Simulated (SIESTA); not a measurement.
**Energy of HgTe along an even scaling of the cell**

System: HgTe (P3₂21, 6 atoms in the cell).
Method: Kohn-Sham DFT of a periodic cell, PBEsol, PseudoDojo 0.4 standard, converted to PSML, no spin polarisation (SIESTA 5.4.2).

The 7 runs differ only in the geometry, by an even scaling of the cell at fixed fractional positions. The structure derives from a Materials Project entry.

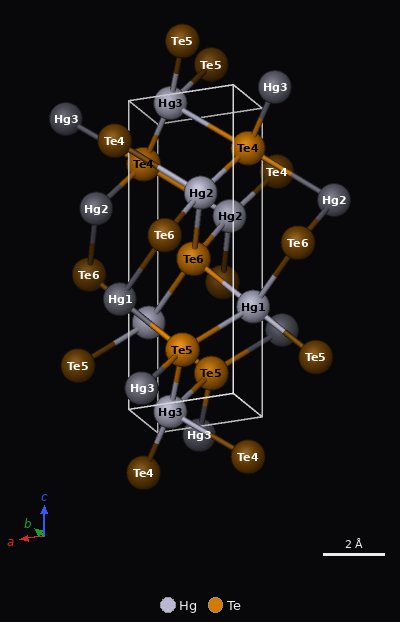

Figure 1. The structure of run 4 (ball-and-stick view of the cell of the calculation, seen at an oblique angle; neighbours outside the cell are drawn fainter; atoms are numbered from 1 in the order of the input). An atom can appear more than once, as a periodic image.

## Input of run 4
```
SystemName                      HgTe
SystemLabel                     HgTe
NumberOfSpecies                 2
NumberOfAtoms                   6
%block ChemicalSpeciesLabel
  1  80 Hg
  2  52 Te
%endblock ChemicalSpeciesLabel

LatticeConstant                 1.0 Ang
%block LatticeVectors
     4.6629258666     0.0000000000     0.0000000000
    -2.3314629333     4.0382122564     0.0000000000
     0.0000000000     0.0000000000    10.4080035000
%endblock LatticeVectors
AtomicCoordinatesFormat         Fractional
%block AtomicCoordinatesAndAtomicSpecies
     0.0000000000     0.3116808300     0.3333333333  1  Hg
     0.3116808300     0.0000000000     0.6666666667  1  Hg
     0.6883191700     0.6883191700     0.0000000000  1  Hg
     0.0000000000     0.4862828000     0.8333333333  2  Te
     0.4862828000     0.0000000000     0.1666666667  2  Te
     0.5137172000     0.5137172000     0.5000000000  2  Te
%endblock AtomicCoordinatesAndAtomicSpecies

%block kgrid.MonkhorstPack
    7   0   0  0.0
    0   7   0  0.0
    0   0   3  0.0
%endblock kgrid.MonkhorstPack
XC.Functional                   GGA
XC.Authors                      PBEsol
PAO.BasisSize                   DZP
PAO.EnergyShift                 0.003 Ry
Mesh.Cutoff                     800 Ry
OccupationFunction              FD
ElectronicTemperature           0.05 eV
MaxSCFIterations                120
SCF.MustConverge                false
SCF.Mixer.Method                Pulay
SCF.Mixer.Weight                0.25
SCF.Mixer.History               8
SCF.DM.Tolerance                5.0e-05
SCF.H.Tolerance                 1.0e-03 eV
WriteForces                     true
Charge.Mulliken                 end
Charge.Hirshfeld                end
Charge.Voronoi                  end
SaveRho                         true
SaveElectrostaticPotential      true
%block PAO.Basis
  Hg 5
  n=5 0 2
    2.588 0.000
  n=6 0 2
    5.681 0.000
  n=5 1 2
    3.064 0.000
  n=6 1 1
    5.681
  n=5 2 2
    4.967 0.000
  Te 4
  n=5 0 2
    5.613 0.000
  n=5 1 2
    7.253 0.000
  n=4 2 2
    3.260 0.000
  n=5 2 1
    7.253
%endblock PAO.Basis
```

Command:
```bash
siesta < HgTe.fdf > HgTe.out 2>&1
```

Run 2 has the same physical settings and fractional positions; its lattice vectors (Å) are:
```
   4.599906    0.000000    0.000000
  -2.299953    3.983635    0.000000
   0.000000    0.000000   10.267338
```

## Results, with one run withheld

| run | volume per atom (Å³) | free energy per atom, from the lowest run given (meV) | pressure (GPa) | gap on the mesh (eV) |
| --- | --- | --- | --- | --- |
| 1 | 30.704 | 0.00 | 0.64 | 0.84 |
| 2 | 31.357 | ? | ? | ? |
| 3 | 32.010 | 3.54 | −1.37 | 0.77 |
| 4 | 32.664 | 10.85 | −2.19 | 0.75 |
| 5 | 33.317 | 21.35 | −2.92 | 0.72 |
| 6 | 33.970 | 34.58 | −3.56 | 0.69 |
| 7 | 34.623 | 50.33 | −4.14 | 0.67 |

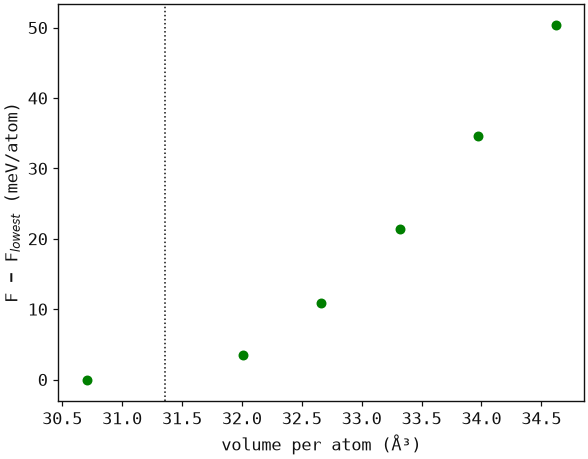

Figure 2. Free energy per atom of the runs given; the dotted line marks run 2.

Fit the runs given and predict run 2.

A cubic polynomial in V^(−2/3) (the Birch–Murnaghan form), fitted to the 6 runs given, misses them by at most 0.02 meV per atom. With x = V^(−2/3) − 0.09752 Å⁻², it reads F = 13.342 − 7560.6 x + 1.008e+06 x² + 3.5933e+06 x³ (meV per atom). At run 2 it gives −0.23 meV per atom, and the run itself gives −0.29. The slope of the fit gives a pressure −dF/dV of −0.45 GPa there, and the run prints −0.46 GPa. The fit has its minimum at 31.063 Å³ per atom, where V d²F/dV² gives 49.2 GPa. Cell shape and fractional positions are held, so this is the stiffness under even scaling; the relaxed bulk modulus wasn't computed. The gap on the mesh goes, without turning, from 0.84 eV in run 1 to 0.67 eV in run 7; run 2 has 0.81 eV. These are gaps of this functional on this mesh, which can miss the band edges; they aren't the measured gap.

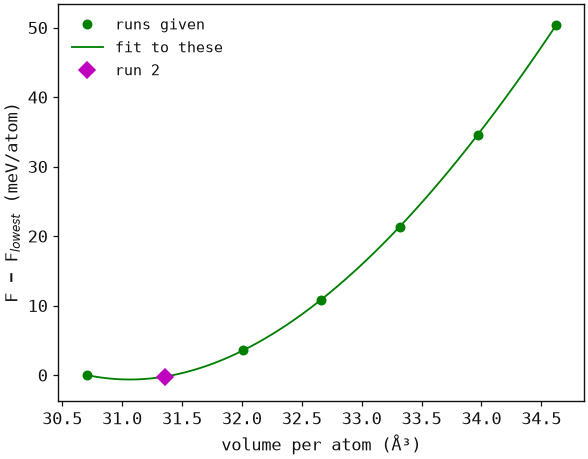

Figure 3. The fit and the withheld run.

## Some lines of the output (run 2)
```
[...]
outcell: Cell volume (Ang**3)        :    188.1422
stepf: Fermi-Dirac step function
siesta: Etot    =    -22061.158203
siesta: FreeEng =    -22061.158374
        iscf     Eharris(eV)        E_KS(eV)     FreeEng(eV)     dDmax    Ef(eV) dHmax(eV)
siesta: E_KS(eV) =           -22137.4939
siesta: E_KS - E_eggbox =    -22137.4939
siesta: Etot    =    -22137.493858
siesta: FreeEng =    -22137.493872
siesta:         Fermi =      -2.693833
siesta: Cell volume =        188.142242 Ang**3
    Orbital volume contribution        =           4.130181 eV
```

Notes: Points of doubt noted for this run: mulliken charges of long orbitals; valence orbitals made in semicore potential. Spin–orbit coupling is left out, which matters for Hg. With a small basis of atomic orbitals these values can differ much from converged plane-wave results.

Run times: 7 timed runs behind this (PBEsol single point; inputs of 6 atoms) needed 70 to 79 s of wall time each (median 74 s), on one thread of Arm Neoverse V1. The hosts were shared with other jobs, which can slow a run.
